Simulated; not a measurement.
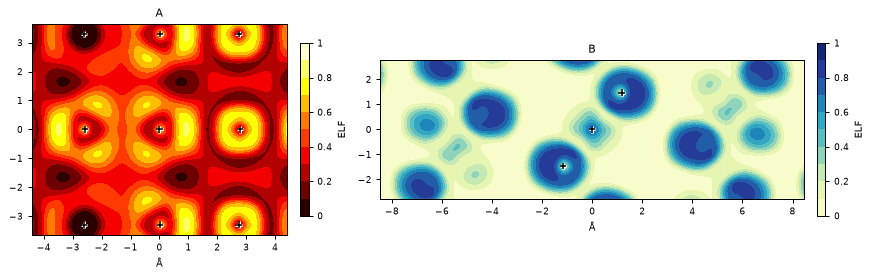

The electron localisation function of 2 systems, each on a plane through atoms (crosses mark nuclei in the plane).

Computed with an electronic-structure code, DFT PBE, scalar-relativistic, plane waves, PAW.

System 1: Si3Ge5Mo4, the (11̄0) plane of the conventional cell. Space group P4mm; computed without spin polarisation.

```cif
data_structure
_symmetry_space_group_name_H-M 'P 1'
_symmetry_Int_Tables_number 1
_cell_length_a 4.6559
_cell_length_b 4.6559
_cell_length_c 8.1315
_cell_angle_alpha 90.000
_cell_angle_beta 90.000
_cell_angle_gamma 90.000
_cell_volume 176.27
loop_
_atom_site_label
_atom_site_type_symbol
_atom_site_fract_x
_atom_site_fract_y
_atom_site_fract_z
_atom_site_occupancy
Si1 Si 0.00000 0.00000 0.15926 1
Ge1 Ge 0.50000 0.00000 0.66380 1
Si2 Si 0.50000 0.50000 0.16228 1
Ge2 Ge 0.00000 0.50000 0.66380 1
Si3 Si 0.00000 0.00000 0.84331 1
Ge3 Ge 0.50000 0.00000 0.33255 1
Ge4 Ge 0.50000 0.50000 0.83971 1
Ge5 Ge 0.00000 0.50000 0.33255 1
Mo1 Mo 0.00000 0.50000 0.00298 1
Mo2 Mo 0.50000 0.50000 0.49577 1
Mo3 Mo 0.50000 0.00000 0.00298 1
Mo4 Mo 0.00000 0.00000 0.50099 1
```

System 2: NiO2, the (111) plane of the standardised cell. Space group C2/m; computed without spin polarisation.

> Which map belongs to which system?

Panel A is system 1, Si3Ge5Mo4: the plane holds Si, Ge and Mo. Si–Si (2.57 Å): the ELF peaks at about 0.50 in the valence shell of Si, 0.9 Å from its nucleus, and is about 0.50 at the midpoint. Panel B is system 2, NiO2: the plane holds Ni and O. Ni–O (1.88 Å): the ELF peaks at about 0.85 in the valence shell of O, 0.6 Å from its nucleus, and is about 0.30 at the midpoint.

Of two timed runs behind this (PBE cell relaxation; inputs of 3 to 12 atoms), the shorter took 61 s of wall time and the longer 3.1 min, on 2 to 4 threads of Arm Neoverse V1 or Intel Xeon Platinum 8488C (Sapphire Rapids). Launch command of the longer: `dft run input.yaml --threads 2 --pin off --max-ram 5120MiB --backend cpu --events-out ev --progress --plain --runs-dir out`. The hosts were shared with other jobs. The program was a development build.
